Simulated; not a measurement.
## HC: an electron-density study

Space group P-3m1; the calculation finds a residual pressure of about 3 GPa at this fixed cell. The cell comes from a database of computed structures, not from a measurement.

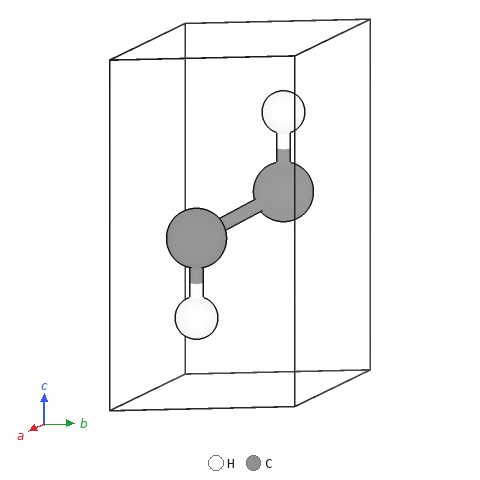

The conventional cell.

```yaml
crystal:
  lattice:
    - [2.52817, 0.00000, 0.00000]
    - [-1.26408, 2.18946, 0.00000]
    - [0.00000, 0.00000, 4.87345]
  atoms:
    - { symbol: H, position: [0.33333, 0.66667, 0.77383] }
    - { symbol: H, position: [0.66667, 0.33333, 0.22617] }
    - { symbol: C, position: [0.33333, 0.66667, 0.54708] }
    - { symbol: C, position: [0.66667, 0.33333, 0.45292] }
```

These are results of an electronic-structure code, DFT PBE, scalar-relativistic, plane waves, PAW, not measurements.

Core electrons are frozen (PAW), so the maps are meaningful between the atoms, not at the nuclei.

Part 1: Bonding charge

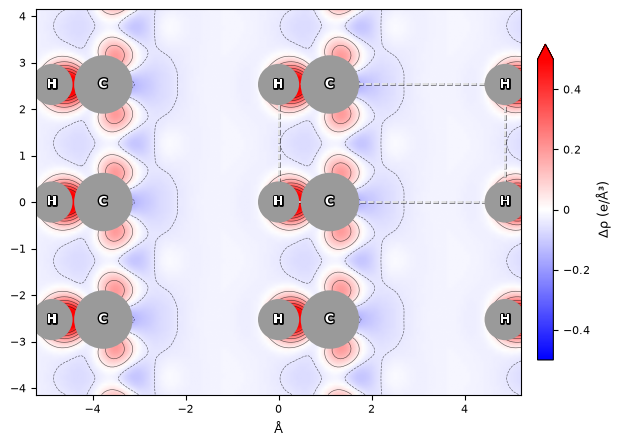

Density of the crystal less the sum of free-atom densities: a map on the (11̄0) plane of the conventional cell, with grey discs over the atomic cores. Cores are masked to 0.4 Å (H) and 0.6 Å (C).

> What does the deformation density say about the bonding?

C–H (1.11 Å): Δρ is +0.53 e/Å³ at the midpoint (inside or at the edge of a masked core, so read it with care).
C–C (1.53 Å): Δρ is +0.48 e/Å³ at the midpoint, where it peaks: a build-up of bond charge (this contact isn't in the plane drawn).
Over the whole cell, outside the masked cores, the largest gain lies at the edge of the masked cores of H and C, and the largest loss, 0.11 e/Å³, lies 0.8 Å from a carbon nucleus.
In all about 0.21 e an atom is rearranged against the free atoms.

Part 2: Change of volume

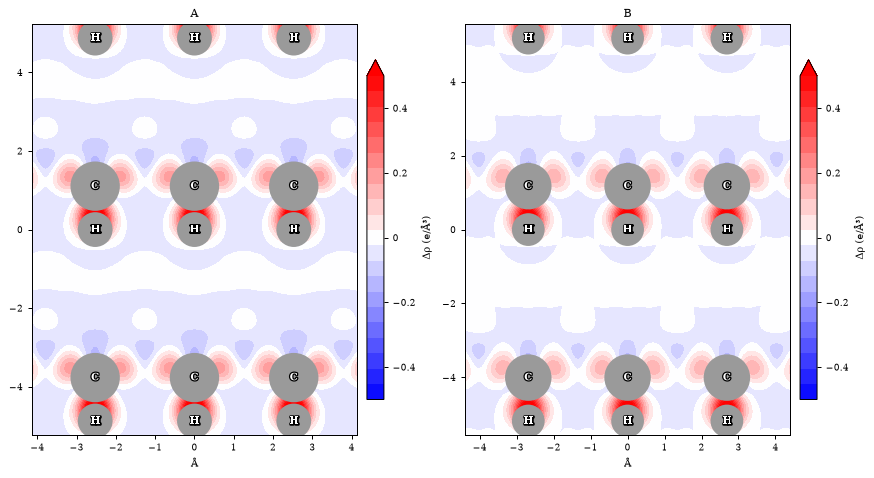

HC: deformation density on the (100) plane of the conventional cell at two volumes, with the same fractional coordinates and one colour scale. Grey discs cover the cores.

> Which panel is the larger cell, by how much, and what changes?

B is the larger cell: B has 120 % of the volume of A. The pressure is 3 GPa in A and −23 GPa in B. The rearranged charge is 0.21 e an atom in A and 0.19 e in B. The scaled cell isn't relaxed: forces reach 1.7 eV/Å.

Part 3: Moving an atom

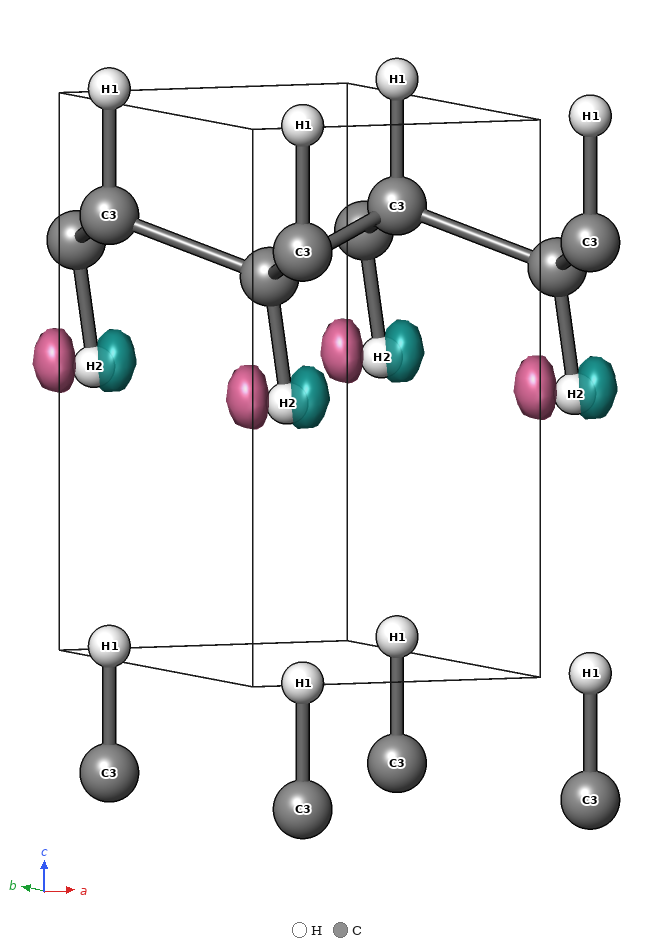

HC: one atom of the 4-atom cell (and its periodic copies) was moved a little. Density after less density before, teal at +0.3 and pink at −0.3 e/Å³, seen at an oblique angle; cell a = 2.53 Å, b = 2.53 Å, c = 4.87 Å, α = 90.00°, β = 90.00°, γ = 120.00°. The lobes lie largely inside the PAW sphere, where the density is a smoothed one.

> Which atom moved, and which way?

H2 moved towards the teal lobe, to the right in the picture. In the run the shift was 0.15 Å roughly along [1 0 0] in the axes of the cell drawn.

> What restoring force does the calculation give for this move?

The force on it changes by 0.76 eV/Å along the move, against it: a stiffness of about 5 eV/Å² for this sublattice shift.

Part 4: Putting it together

The two pressures give a mean stiffness −ΔP/Δln V of about 143 GPa over this range, with the atoms held at their fractional positions.

Run times: 56 s (base cell), 54 s (scaled cell) and 85 s (moved atom), on 1 thread of Arm Neoverse V1 (shared host).
